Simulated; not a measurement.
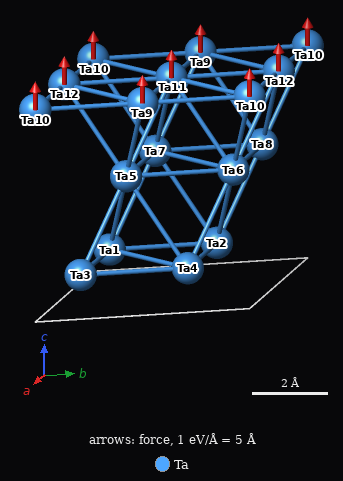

Starting geometry of a slab of composition Ta (cut from the Fm-3m phase) with the computed forces as red arrows. The picture is a ball-and-stick view of the cell of the calculation, outlined in the plane, without the vacuum, seen slightly off an axis.

Case: clean slab, lower planes held. The slab is the (1 1 1) face of Ta. 4 atoms are held fixed.

These are results of DFT PBE+D3(BJ), scalar-relativistic, plane waves, PAW, not measurements. Settings: plane-wave cutoff 420 eV; k-point mesh 4 × 4 × 1; occupations gaussian; smearing width 0.1 eV; no spin polarisation; dipole correction; atoms relaxed in a fixed cell; force threshold 0.03 eV/Å; at most 70 steps.

### Is this structure relaxed? If not, where do the atoms go?

It isn't relaxed: the largest force vector, on Ta atoms, is 0.16 eV/Å. The atoms end up moving mostly along the starting forces (cosine between the two patterns 0.89). The energy falls by 14.7 meV per cell of the calculation in 1 accepted move (2 points after the start). Largest force component: 0.16 eV/Å at the start, 0.0046 eV/Å at the end. The line search rejected the trial step at point 1 of the run, counted from 0. The largest moves, 0.046 Å, are those of Ta9, Ta10, Ta11 and Ta12. Ta9 goes along the normal (+c). The cell stays as it was. Among the contacts that change: Ta1–Ta5 2.957 → 2.976 Å. The run took 11 s on 4 threads of Intel(R) Xeon(R) 6975P-C (Granite Rapids) (shared host), peak memory 1.3 GiB.
